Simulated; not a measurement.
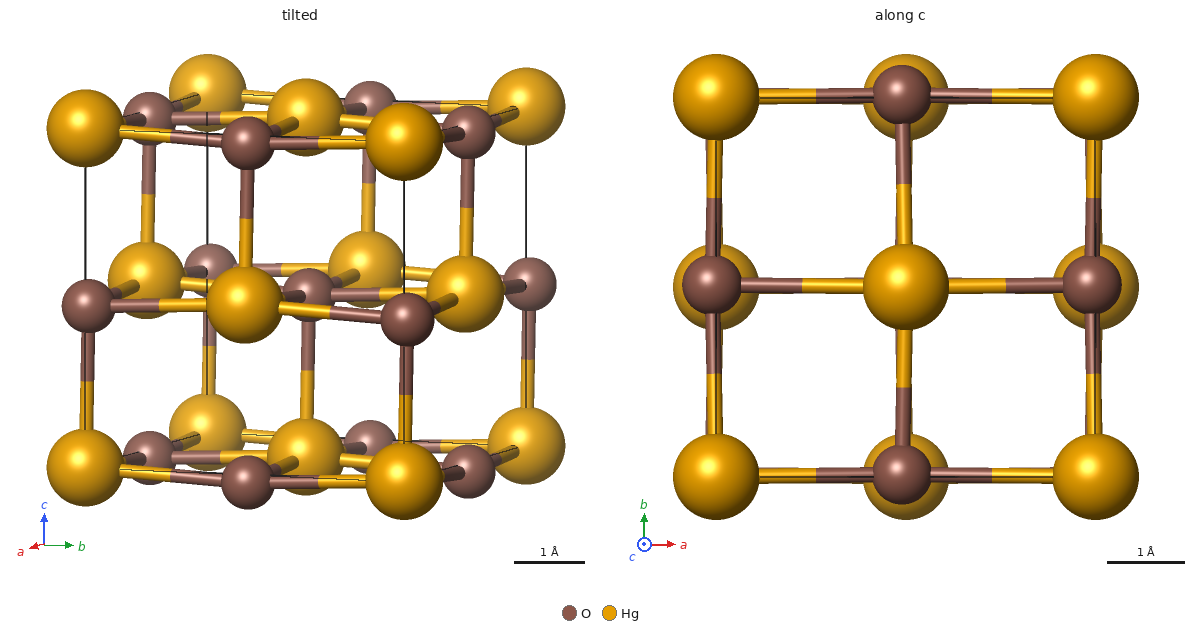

The figure gives a ball-and-stick picture of the atoms, viewed slightly off an axis and along the c axis. The frame is the drawn cell (a repeat of the simulation cell); atoms at its boundary are shown with their periodic copies.

Work out the formula from the picture.

HgO. The cell holds 4 Hg, 4 O, counting shared atoms by their share.

Which higher symmetry does the arrangement come close to?

It is a distorted form of a face-centred cubic structure, space group Fm-3m (No. 225) within 0.45 Å: rock salt (NaCl type).

The initial geometry was a structure listed in the Materials Project. Earlier steps of the study may have refined or changed the cell and positions. A calculation with the program used it as input.

Timing: the PBE+U single point behind this (2 atoms in its input) took 42 s of wall time on one thread (processor not recorded). The program was a development build.
